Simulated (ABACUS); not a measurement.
Electronic-structure run of Cu (part 2 of 2)

Continued. System: Cu (Fm-3m, 1 atom in the cell). Method: Kohn-Sham DFT of a periodic cell, rSCAN, SG15 ONCV 1.2 PBE, no spin polarisation (ABACUS 3.10.1); cutoff 1442.2 eV, 8×8×8 k-mesh, fermi-dirac of 0.05 eV. The structure derives from an entry of the Crystallography Open Database.

Geometry of the input (Å; fractional positions):
```
0.0000  1.8075  1.8075
1.8075  0.0000  1.8075
1.8075  1.8075  0.0000
Cu 0.0000  0.0000  0.0000
```

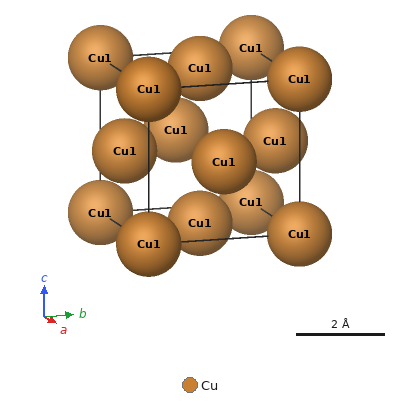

Fig. 1: The structure as given in the input (spheres-only view of the cell 4 times as large as that of the calculation, set on its symmetry axes, seen slightly off an axis; atoms are numbered from 1 in the order of the input).

Output, continued:
```
 Density error is 0.00292570971786
                          Error Threshold = 8.10423871088e-05
----------------------------------------------------------
     Energy           Rydberg                 eV
----------------------------------------------------------
 E_KohnSham     -365.3503250224      -4970.8461864565
 E_Harris       -366.1795890723      -4982.1289026816
 E_Fermi        1.2750696612         17.3482127390
----------------------------------------------------------

 PW ALGORITHM --------------- ION=   1  ELEC=   3--------------------------------

 Density error is 0.00100085814564
                          Error Threshold = 1.53984721993e-05
----------------------------------------------------------
     Energy           Rydberg                 eV
----------------------------------------------------------
 E_KohnSham     -365.3607563811      -4970.9881123731
 E_Harris       -364.7633591467      -4962.8601060151
 E_Fermi        1.2579135537         17.1147919219
----------------------------------------------------------

 PW ALGORITHM --------------- ION=   1  ELEC=   4--------------------------------

 Density error is 2.05357245033e-05
                          Error Threshold = 5.26767445073e-06
----------------------------------------------------------
     Energy           Rydberg                 eV
----------------------------------------------------------
 E_KohnSham     -365.3620094867      -4971.0051617494
 E_Harris       -365.3026093203      -4970.1969810237
 E_Fermi        1.2645651781         17.2052919145
----------------------------------------------------------

 PW ALGORITHM --------------- ION=   1  ELEC=   5--------------------------------

 Density error is 4.85967272728e-07
                          Error Threshold = 1.08082760544e-07
----------------------------------------------------------
     Energy           Rydberg                 eV
----------------------------------------------------------
 E_KohnSham     -365.3620713252      -4971.0060031055
 E_Harris       -365.3661991535      -4971.0621650904
 E_Fermi        1.2661154322         17.2263842043
----------------------------------------------------------

 PW ALGORITHM --------------- ION=   1  ELEC=   6--------------------------------

 Density error is 4.03899883568e-08
                          Error Threshold = 2.55772248804e-09
----------------------------------------------------------
     Energy           Rydberg                 eV
----------------------------------------------------------
 E_KohnSham     -365.3620720008      -4971.0060122970
 E_Harris       -365.3657596670      -4971.0561855697
 E_Fermi        1.2658572584         17.2228715682
----------------------------------------------------------

 PW ALGORITHM --------------- ION=   1  ELEC=   7--------------------------------

 Density error is 3.97497538796e-10
                          Error Threshold = 2.12578886089e-10
----------------------------------------------------------
     Energy           Rydberg                 eV
----------------------------------------------------------
 E_KohnSham     -365.3620720108      -4971.0060124335
 E_KS(sigma->0) -365.3619117082      -4971.0038314049
 E_Harris       -365.3622009070      -4971.0077661557
 E_band         -27.4618388401       -373.6374857832
 E_one_elec     -196.8088262293      -2677.7214534098
 E_Hartree      108.8483734190       1480.9580965301
 E_xc           -35.1164208935       -477.7834175185
 E_Ewald        -242.2848777018      -3296.4548759782
 E_entropy(-TS) -0.0003206052        -0.0043620571
 E_descf        0.0000000000         0.0000000000
 E_exx          0.0000000000         0.0000000000
 E_Fermi        1.2657989947         17.2220788503
----------------------------------------------------------

 charge density convergence is achieved
 final etot is -4971.0060124 eV
 EFERMI = 17.22207885 eV

 STATE ENERGY(eV) AND OCCUPATIONS    NSPIN == 1
 1/8 kpoint (Cartesian) = 0.0000 0.0000 0.0000 (1459 pws)
       1       -98.8062     0.00390625
       2       -55.1457     0.00390625
       3       -55.1457     0.00390625
       4       -55.1457     0.00390625
       5        7.73757     0.00390625
       6        14.0865     0.00390625
       7        14.0865     0.00390625
       8        14.0865     0.00390625
       9        14.9233     0.00390625
      10        14.9233     0.00390625
      11        40.9561        0.00000
      12        43.8301        0.00000
      13        43.8301        0.00000
      14        43.8301        0.00000
      15        46.1335        0.00000
      16        46.1335        0.00000
      17        46.1335        0.00000
      18        50.1116        0.00000
      19        55.3726        0.00000
      20        55.3726        0.00000

 2/8 kpoint (Cartesian) = 0.034578 0.034578 0.034578 (1450 pws)
       1       -98.8041      0.0312500
       2       -55.1615      0.0312500
       3       -55.1480      0.0312500
       4       -55.1480      0.0312500
       5        8.32088      0.0312500
       6        13.9751      0.0312500
       7        14.1819      0.0312500
       8        14.1819      0.0312500
       9        14.8940      0.0312500
      10        14.8940      0.0312500
      11        36.9767        0.00000
      12        41.6306        0.00000
      13        42.4824        0.00000
      14        42.4824        0.00000
      15        48.2387        0.00000
      16        48.2387        0.00000
      17        48.2480        0.00000
      18        51.6096        0.00000
      19        51.6096        0.00000
      20        53.9744        0.00000

 3/8 kpoint (Cartesian) = 0.069156 0.069156 0.069156 (1462 pws)
       1       -98.7991      0.0312500
       2       -55.1996      0.0312500
       3       -55.1538      0.0312500
       4       -55.1538      0.0312500
       5        9.92894      0.0312500
       6        13.8395      0.0312500
       7        14.2454      0.0312500
       8        14.2454      0.0312500
       9        15.0083      0.0312500
      10        15.0083      0.0312500
      11        30.3496        0.00000
      12        40.8161        0.00000
      13        41.2071        0.00000
      14        41.2071        0.00000
      15        47.0747        0.00000
      16        47.0747        0.00000
      17        48.3067        0.00000
      18        52.9717        0.00000
      19        52.9717        0.00000
      20        57.7393        0.00000

 4/8 kpoint (Cartesian) = 0.10373 0.10373 0.10373 (1471 pws)
       1       -98.7941      0.0312500
       2       -55.2376      0.0312500
       3       -55.1595      0.0312500
       4       -55.1595      0.0312500
       5        11.6315      0.0312500
       6        14.1228      0.0312500
       7        14.1228      0.0312500
       8        14.6108      0.0312500
       9        15.3370      0.0312500
      10        15.3370      0.0312500
      11        24.5685    4.83555e-66
      12        39.8175        0.00000
      13        40.6287        0.00000
      14        40.6287        0.00000
      15        44.4308        0.00000
      16        44.4308        0.00000
      17        48.6785        0.00000
      18        58.0078        0.00000
      19        58.0078        0.00000
      20        61.6064        0.00000

 5/8 kpoint (Cartesian) = 0.13831 0.13831 0.13831 (1476 pws)
       1       -98.7921      0.0156250
       2       -55.2533      0.0156250
       3       -55.1619      0.0156250
       4       -55.1619      0.0156250
       5        12.0368      0.0156250
       6        14.0522      0.0156250
       7        14.0522      0.0156250
       8        15.5020      0.0156250
       9        15.5020      0.0156250
      10        16.3422      0.0156250
      11        21.3011    5.80135e-38
      12        39.3862        0.00000
      13        40.5357        0.00000
      14        40.5357        0.00000
      15        43.3941        0.00000
      16        43.3941        0.00000
      17        48.8675        0.00000
      18        62.7721        0.00000
      19        62.7721        0.00000
      20        64.9240        0.00000

 6/8 kpoint (Cartesian) = 0.0000 0.0000 0.069156 (1447 pws)
       1       -98.8034      0.0234375
       2       -55.1610      0.0234375
       3       -55.1517      0.0234375
       4       -55.1517      0.0234375
       5        8.51305      0.0234375
       6        13.8668      0.0234375
       7        14.2679      0.0234375
       8        14.2679      0.0234375
       9        14.7326      0.0234375
      10        15.0036      0.0234375
      11        39.0586        0.00000
      12        39.5981        0.00000
      13        39.5981        0.00000
      14        41.3738        0.00000
      15        46.7157        0.00000
      16        49.7040        0.00000
      17        50.7913        0.00000
      18        50.7913        0.00000
      19        54.3135        0.00000
      20        56.8022        0.00000

[... levels at 2 further k points ...]

------------------------------------------------------------------------------------------
 TOTAL-FORCE (eV/Angstrom)
------------------------------------------------------------------------------------------
                       Cu1         0.0000000000         0.0000000000         0.0000000000
------------------------------------------------------------------------------------------

----------------------------------------------------------------
 TOTAL-STRESS (KBAR)
----------------------------------------------------------------
       -47.5147813335        -0.0000000000        -0.0000000000
         0.0000000000       -47.5147813335         0.0000000000
        -0.0000000000         0.0000000000       -47.5147813335
----------------------------------------------------------------
 TOTAL-PRESSURE: -47.514781 KBAR

 --------------------------------------------
 !FINAL_ETOT_IS -4971.0060124334695502 eV
 --------------------------------------------
```

Standard output:
```
ABACUS
v3.10.1

               Atomic-orbital Based Ab-initio Computation at UStc

 dft_functional readin is: MGGA_X_RSCAN+MGGA_C_RSCAN
 dft_functional in pseudopot file is: PBE
 Please make sure this is what you need

%%%%%%%%%%%%%%%%%%%%%%%%%%%%%%%%%%%%%%%%%%%%%%%%%%%%%%%%%%%%%%%%%%%%%%%%%%%%%%%%%%%%%%%%%%%%%%%%%%%%%%%%%
 Warning: the number of valence electrons in pseudopotential > 11 for Cu: [Ar] 3d10 4s1
 Pseudopotentials with additional electrons can yield (more) accurate outcomes, but may be less efficient.
 If you're confident that your chosen pseudopotential is appropriate, you can safely ignore this warning.
%%%%%%%%%%%%%%%%%%%%%%%%%%%%%%%%%%%%%%%%%%%%%%%%%%%%%%%%%%%%%%%%%%%%%%%%%%%%%%%%%%%%%%%%%%%%%%%%%%%%%%%%%

 UNIFORM GRID DIM        : 32 * 32 * 32
 UNIFORM GRID DIM(BIG)   : 32 * 32 * 32
func,idMGGA_X_RSCAN 493
func,idMGGA_C_RSCAN 494
 ---------------------------------------------------------
 Self-consistent calculations for electrons
 ---------------------------------------------------------
 SPIN    KPOINTS         PROCESSORS  THREADS
 1       29              4           4
 ---------------------------------------------------------
 Use plane wave basis
 ---------------------------------------------------------
 ELEMENT NATOM       XC
 Cu      1
 ---------------------------------------------------------
 Initial plane wave basis and FFT box
 ---------------------------------------------------------
 -------------------------------------------
 SELF-CONSISTENT :
 -------------------------------------------
 START CHARGE      : atomic
 ITER       ETOT/eV          EDIFF/eV         DRHO         DKIN
 DA1     -4.97045428e+03   0.00000000e+00   1.5398e-02   1.0188e+00
 DA2     -4.97084619e+03  -3.91905198e-01   2.9257e-03   5.0169e-01
 DA3     -4.97098811e+03  -1.41925917e-01   1.0009e-03   1.5363e-01
 DA4     -4.97100516e+03  -1.70493764e-02   2.0536e-05   3.1878e-02
 DA5     -4.97100600e+03  -8.41356057e-04   4.8597e-07   3.0530e-03
 DA6     -4.97100601e+03  -9.19144894e-06   4.0390e-08   1.5026e-04
 DA7     -4.97100601e+03  -1.36514937e-07   3.9750e-10   7.0134e-05
----------------------------------------------------------------
 TOTAL-STRESS (KBAR)
----------------------------------------------------------------
       -47.5147813335        -0.0000000000        -0.0000000000
         0.0000000000       -47.5147813335         0.0000000000
        -0.0000000000         0.0000000000       -47.5147813335
----------------------------------------------------------------
 TOTAL-PRESSURE: -47.514781 KBAR
```

Results in brief:

| quantity | value |
| --- | --- |
| outcome | converged |
| space group (tolerance 0.01 Å) | Fm-3m (225) |
| electrons treated | 19 |
| free energy | −4971.0060 eV |
| Fermi energy of the self-consistent step | 17.222 eV |
| gap on the k-point mesh | none (metallic) |
| pressure | −4.75 GPa |
| largest force (length of the vector) | under 0.001 eV/Å |
| hardware | 4 threads of Intel Xeon (Granite Rapids), 16 GiB of memory available, shared host |
